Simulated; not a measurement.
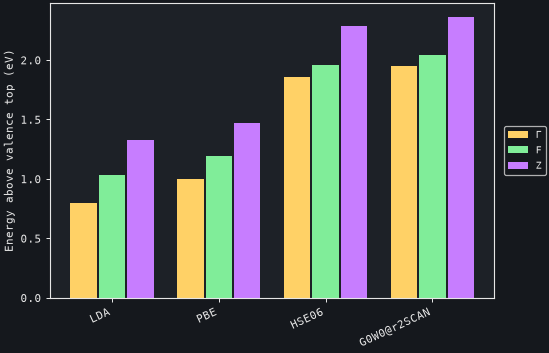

Lowest conduction level at each named k point, counted from the valence-band top at Γ, by several methods on one cell of Ga2AsP, space group R3m (No. 160), 4 atoms in the primitive cell, relaxed with r2SCAN; a = 3.930 Å, c = 19.260 Å (hexagonal axes). All runs are without spin-orbit coupling and carry no moments. The names follow the standardised cell of this lattice; in reduced coordinates of the cell that was run, F is (−0.5, 0, −0.5) and Z is (−0.5, −0.5, −0.5).

```csv
method,program,Γ (eV),F (eV),Z (eV)
LDA,unnamed code,0.80,1.03,1.33
PBE,unnamed code,1.00,1.19,1.47
HSE06,unnamed code,1.86,1.96,2.29
G0W0@r2SCAN,unnamed code,1.95,2.04,2.36
```

**Estimate the G0W0@LDA values. It was run as: LDA, built-in PAW set, 4×4×4 k mesh, 420 eV cutoff, fixed occupations, G0W0 with empty bands 322, screening cutoff 140 eV and frequency treatment contour deformation.**

It starts from LDA, whose row gives 0.80 eV at Γ. G0W0@LDA gives 1.66 eV at Γ, 1.76 eV at F and 2.07 eV at Z, which is +0.86 eV from LDA at Γ.

**Does G0W0@LDA shift these levels rigidly from LDA?**

The shifts are +0.86 eV at Γ, +0.73 eV at F and +0.74 eV at Z: a spread of 0.13 eV on a mean of 0.78 eV, so one shift describes them only roughly. Over all 7 corrected points, named or not, the shifts from that run's own start go from +0.62 to +0.88 eV.

**How do the methods rank at Γ?**

From low to high: LDA 0.80, PBE 1.00, G0W0@LDA 1.66, HSE06 1.86, G0W0@r2SCAN 1.95 eV. Too close to rank are HSE06 against G0W0@r2SCAN (different meshes and cutoffs).

Settings. LDA: built-in PAW set, 8×8×8 k mesh, 420 eV cutoff, fixed occupations. PBE: built-in PAW set, 8×8×8 k mesh, 420 eV cutoff, Fermi-Dirac smearing of 0.02 eV. HSE06: built-in PAW set, 6×6×6 k mesh, 420 eV cutoff, fixed occupations. G0W0@r2SCAN: r2SCAN, built-in PAW set, 4×4×4 k mesh, 500 eV cutoff, fixed occupations, G0W0 with empty bands 322, screening cutoff 140 eV and frequency treatment contour deformation.

These are five of the 8 methods that were run on this cell. Spin-orbit coupling is left out, which matters for As. The cell comes from a database of computed structures, and whether it is the stable form of this composition wasn't checked. LDA, G0W0@LDA, HSE06 and G0W0@r2SCAN: the PAW data sets were made with another functional. LDA, GGA and most meta-GGA functionals understate gaps. G0W0@LDA and G0W0@r2SCAN: the k mesh is coarse, so the values aren't converged. G0W0@LDA and G0W0@r2SCAN: the filled d shell of Ga makes such GW gaps lie low. G0W0@LDA: the GW screening of so narrow a gap isn't settled on this k mesh. HSE06: the k mesh is thin for exact exchange. The GW values are at finite bands, cutoffs and mesh, short of the basis limit.

Cost: 5 timed runs behind this (inputs of 4 atoms) needed 1.6 s to 4.7 min of wall time each (median 83 s), on 2 to 4 threads of various AMD EPYC, Arm Neoverse and Intel Xeon processors. Among them: PBE single point, 1.6 s on 4 threads; LDA single point, 8.7 s on 2 threads; HSE06 single point, 83 s on 4 threads. Launch command of the longest: `dft run input.yaml --threads 2 --pin off --max-ram 3686MiB --backend cpu --events-out ev --progress --plain --runs-dir out`. The times give a sense of scale, and aren't a controlled comparison. The hosts were shared, and the program was a development build.
